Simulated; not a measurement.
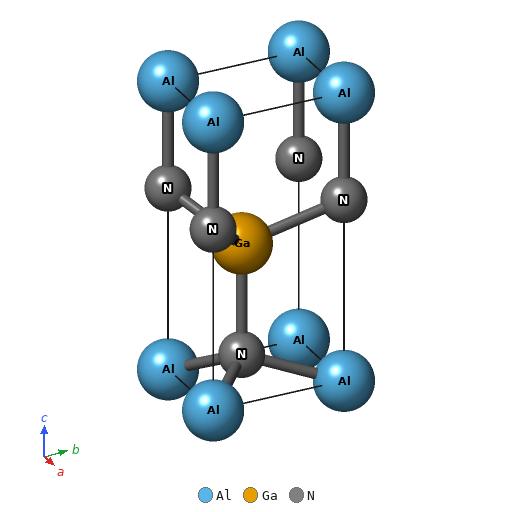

System: AlGaN₂, space group P3m1 (No. 156). The picture shows the cell.

Starting cell:
```
CELL_PARAMETERS angstrom
3.14528 0.00000 0.00000
-1.57264 2.72389 0.00000
0.00000 0.00000 5.09689
ATOMIC_POSITIONS crystal
Al 0.00000 0.00000 0.99926
Ga 0.66667 0.33333 0.49717
N 0.66667 0.33333 0.11180
N 0.00000 0.00000 0.62816
```

Displacement pattern for amplitude 1 (x, y, z for each atom, in the order of the cell):
| atom | x | y | z |
| --- | --- | --- | --- |
| Al1 | −0.35 | −0.35 | 0.00 |
| Ga2 | −0.01 | −0.01 | 0.00 |
| N3 | 0.71 | 0.71 | 0.00 |
| N4 | 0.02 | 0.02 | 0.00 |

Computed with an electronic-structure code: a normal mode of the cell frozen into a crystal at growing amplitude, by plane-wave density functional theory with PAW datasets, free energies less that of the undisturbed cell; scalar-relativistic. Level: LDA, no spin polarisation.

wave cutoff 420 eV; k mesh 12×12×6; occupations Gaussian; smearing width 0.05 eV; k shift (0, 0, 0) (mesh steps); start as given.

Describe the result: the energy change and force along the mode against mode amplitude. The mode amplitude takes the values −0.120, −0.090, −0.060, −0.030, 0.000, 0.030, 0.060, 0.090, 0.105, 0.120 Å.

The energy rises on both sides of the starting structure, which is therefore a minimum along this path. The energy change is 257.7 meV/cell at mode amplitude −0.120 Å and 191.5 meV/cell at 0.120 Å; the lowest computed point is at mode amplitude 0.000 Å (0.0 meV/cell). The force along the mode falls from 4.70 eV/Å at mode amplitude −0.120 Å to −3.01 eV/Å at 0.120 Å, and changes sign near 0.000 Å. The harmonic force constant k (E = k x²/2 near the start) is 30.3 eV/Å².

```json
{"mode amplitude, largest move (Å)": "-0.120", "energy change (meV/cell)": "257.7", "force along the mode (eV/Å)": "4.70"}
{"mode amplitude, largest move (Å)": "-0.090", "energy change (meV/cell)": "138.5", "force along the mode (eV/Å)": "3.28"}
{"mode amplitude, largest move (Å)": "-0.060", "energy change (meV/cell)": "59.0", "force along the mode (eV/Å)": "2.05"}
{"mode amplitude, largest move (Å)": "-0.030", "energy change (meV/cell)": "14.2", "force along the mode (eV/Å)": "0.96"}
{"mode amplitude, largest move (Å)": "0.000", "energy change (meV/cell)": "0.0", "force along the mode (eV/Å)": "0.00"}
{"mode amplitude, largest move (Å)": "0.030", "energy change (meV/cell)": "13.1", "force along the mode (eV/Å)": "-0.86"}
{"mode amplitude, largest move (Å)": "0.060", "energy change (meV/cell)": "50.9", "force along the mode (eV/Å)": "-1.64"}
{"mode amplitude, largest move (Å)": "0.090", "energy change (meV/cell)": "110.9", "force along the mode (eV/Å)": "-2.35"}
{"mode amplitude, largest move (Å)": "0.105", "energy change (meV/cell)": "148.7", "force along the mode (eV/Å)": "-2.69"}
{"mode amplitude, largest move (Å)": "0.120", "energy change (meV/cell)": "191.5", "force along the mode (eV/Å)": "-3.01"}
```

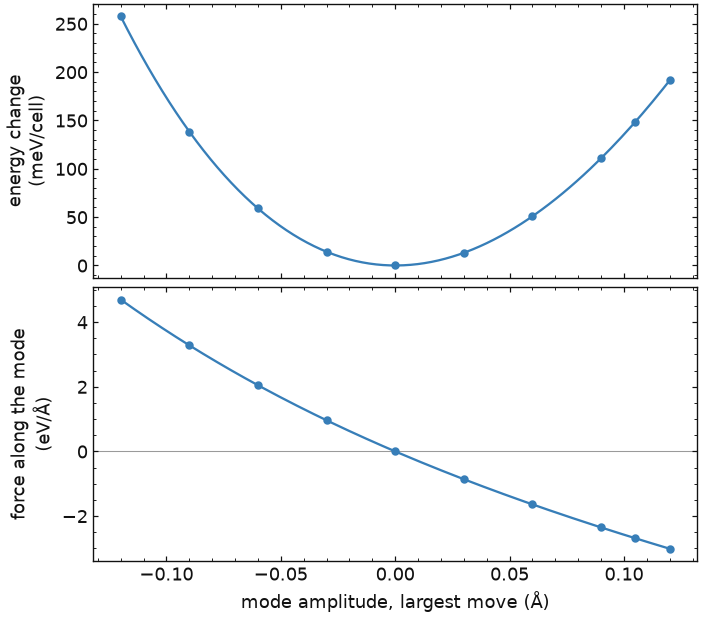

Keep in mind: reference crystal is not relaxed.

Time and hardware: 10 of the runs behind this (LDA single point; inputs of 4 atoms) took 1.8 to 9.4 s of wall time each (median 6.7 s), on 2 threads of Intel Xeon 6975P-C (Granite Rapids). Launch command: `dft run input.yaml --threads 2 --pin off --max-ram 5120MiB --backend cpu --events-out ev --progress --plain --runs-dir out`. The hosts were shared, and the program was a development build.
